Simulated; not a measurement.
System: LiPb, space group R-3m (No. 166).

Starting cell:
```yaml
crystal:
  lattice:
    - [2.49350, 1.43962, 2.06267]
    - [-2.49350, 1.43962, 2.06267]
    - [0.00000, -2.87925, 2.06267]
  atoms:
    - { symbol: Li, position: [0.50000, 0.50000, 0.50000] }
    - { symbol: Pb, position: [0.00000, 0.00000, 0.00000] }
```

Calculation: biaxial strain in the xy plane and strain along z of a crystal, fractional coordinates fixed, by plane-wave density functional theory with PAW datasets, free energies less that of the undisturbed cell, pressure positive in compression. Level: r2SCAN, no spin polarisation.

wave cutoff 500 eV; k mesh 12×12×12; occupations Gaussian; smearing width 0.15 eV; k shift (0, 0, 0) (mesh steps); start as given.

Describe the result: the map of the energy change and pressure over strain zz and strain xx = yy. The grid: strain zz −0.03, −0.015, 0, 0.015, 0.03 ; strain xx = yy −0.03, −0.015, 0, 0.015, 0.03.

At the origin the energy is lower than all eight neighbouring grid points, so a minimum lies at or close to the given structure. The energy change is least, 0.00 meV/atom, at strain zz of 0 and strain xx = yy of 0, and largest, 23.40 meV/atom, at strain zz of −0.03 and strain xx = yy of −0.03. Near the origin the softest direction lies along strain zz, turned by about 20° so that strain xx = yy takes the opposite sign; the curvature across the valley is 4.6 times that along it. The pressure is least, −2.51 GPa, at strain zz of 0.03 and strain xx = yy of 0.03, and largest, 4.07 GPa, at strain zz of −0.03 and strain xx = yy of −0.03.

Energy change (meV/atom); rows strain xx = yy, columns strain zz:
|  | −0.03 | −0.015 | 0 | 0.015 | 0.03 |
| --- | --- | --- | --- | --- | --- |
| −0.03 | 23.40 | 17.46 | 13.52 | 11.33 | 10.78 |
| −0.015 | 10.05 | 5.91 | 3.86 | 3.55 | 4.75 |
| 0 | 3.07 | 0.48 | 0.00 | 1.32 | 4.14 |
| 0.015 | 1.67 | 0.54 | 1.43 | 4.11 | 8.32 |
| 0.03 | 5.12 | 5.41 | 7.57 | 11.45 | 16.85 |

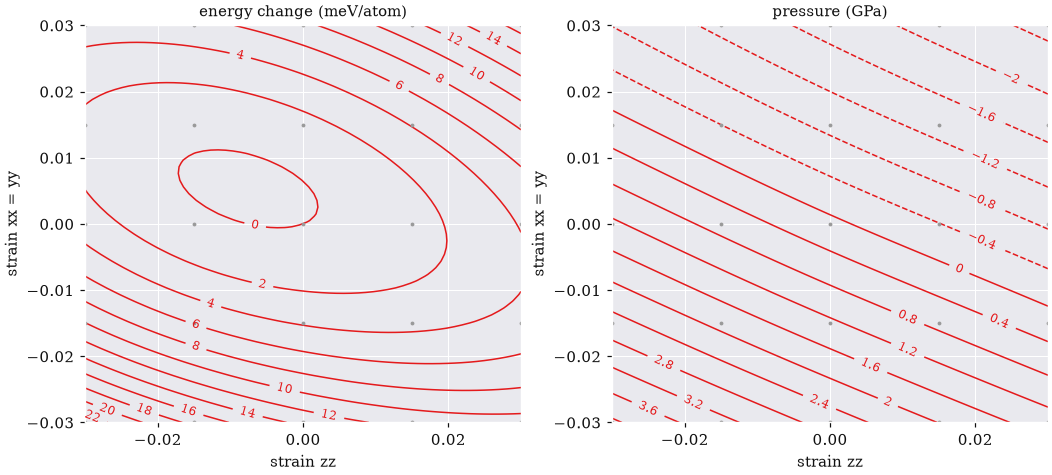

Note: reference crystal is not relaxed.

Time and hardware: 24 of the runs behind this (r2SCAN single point; inputs of 2 atoms) took 6.2 to 23 s of wall time each (median 9.4 s), on one thread of Arm Neoverse V1 or virtual AMD Turin (Zen 5). Launch command: `dft run input.yaml --threads 1 --pin off --max-ram 2560MiB --backend cpu --events-out ev --progress --plain --runs-dir out`. The hosts were shared with other jobs. The program was a development build.
